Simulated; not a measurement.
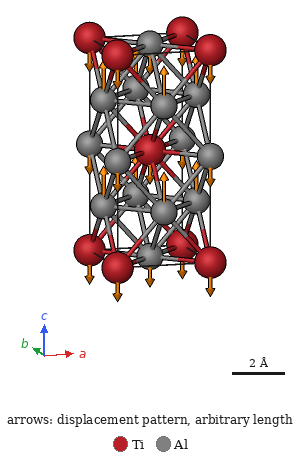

Lattice vibrations of solid TiAl3 relaxed at 5 GPa, at the zone centre. The optical levels lie at 210, 238 (×2), 271, 345, 354 (×2), 362 (×2) cm⁻¹. One mode is drawn. Displacements are drawn as orange arrows; their common scale and sign are arbitrary. The picture is a ball-and-stick view of the conventional cell (2 times the calculation's cell), seen slightly off an axis. Lengths and directions refer to the drawn axes.

These are results of DFT PBE, scalar-relativistic, plane waves, PAW, not measurements. Settings: plane-wave cutoff 420 eV; k-point mesh 16 × 16 × 16; occupations fermi dirac; smearing width 0.15 eV; target pressure 5 GPa; no spin polarisation.

The frequencies depend somewhat on the k-mesh and the smearing.

### Which of these frequencies is the drawn mode's?

The level at 345 cm⁻¹. This is the A₂u mode, optical level 4 of 6, counted from below, infrared-active by symmetry. The Al (4d) sublattice moves against the Ti and Al (2b) sublattices, along c; the kinetic energy is shared as Al 72 %, Ti 28 %. In this calculation the crystal has no gap, so free carriers would screen its infrared response.

Time and hardware: the PBE phonon run behind this took 4.7 min on one thread of Intel Xeon Platinum 8488C (Sapphire Rapids), with a peak memory of 2.1 GiB. The command was `dft run input.yaml --threads 1 --pin off --max-ram 3072MiB --backend cpu --events-out ev --progress --plain --runs-dir out`. The host was shared, and the program was a development build.
